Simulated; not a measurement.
ZrCu₅

The calculation's input:

```
crystal:
  lattice:
    - [0.0, 3.435, 3.435]
    - [3.435, 0.0, 3.435]
    - [3.435, 3.435, 0.0]
  atoms:
    - { symbol: Zr, position: [0.0, 0.0, 0.0] }
    - { symbol: Cu, position: [0.75, 0.75, 0.75] }
    - { symbol: Cu, position: [0.375, 0.875, 0.375] }
    - { symbol: Cu, position: [0.375, 0.375, 0.875] }
    - { symbol: Cu, position: [0.375, 0.375, 0.375] }
    - { symbol: Cu, position: [0.875, 0.375, 0.375] }
basis:
  ecutwfc: 500
kpoints:
  mp_grid: { grid: [10, 10, 10] }
hamiltonian:
  xc: r2scan
scf:
  occupations: { method: gaussian, width: 0.1 }
output:
  forces: true
  stress: true
  eigenvalues: true
  populations: true
  write_density: true
  write_potential: true
  elf: true
  volumetric_format: npy
```

Command:

```sh
dft run input.yaml --threads 1 --pin off --max-ram 2560MiB --backend cpu --events-out ev --progress --plain --runs-dir out
```

Below, planes, directions and counts refer to the conventional cell (a = 6.87 Å, b = 6.87 Å, c = 6.87 Å, α = 90.00°, β = 90.00°, γ = 90.00°).

Space group F-43m; computed pressure about −3 GPa in this cell; computed without spin polarisation.

Level of theory: DFT r2SCAN, scalar-relativistic, plane waves, PAW.

What can the converged valence pseudo-density and electron localisation function tell about the bonding?

Answer. Cu–Cu (2.43 Å): ρ is about 0.36 e/Å³ halfway; the ELF is about 0.25 at the midpoint; no localised pair shows between them.
Zr–Cu (2.85 Å): ρ is about 0.21 e/Å³ halfway; the ELF is about 0.20 at the midpoint (no localised pair shows between them).
Zr–Cu (2.97 Å): ρ at the midpoint is about 0.17 e/Å³; the ELF is about 0.20 at the midpoint: no shared electron pair shows on this line.

Does the calculation make it a metal, or give it a gap?

Answer. It has no gap at the Fermi level in this calculation.

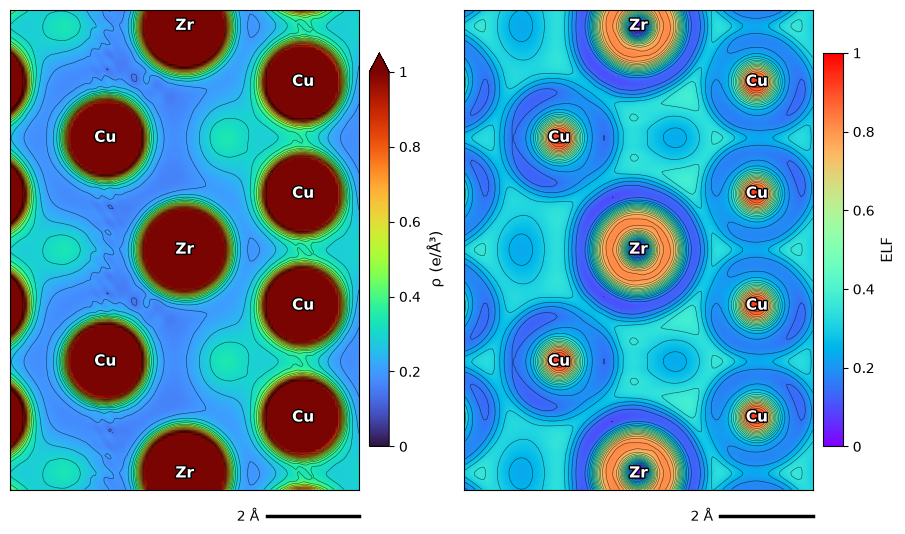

Computed valence pseudo-density and electron localisation function on the (011) plane of the conventional cell, in this order. 

Run time: the r2SCAN single point behind this (6 atoms in its input) needed 69 s on one thread of Arm Neoverse V2, with a peak memory of 0.61 GiB. The host was shared with other jobs. The program was a development build.
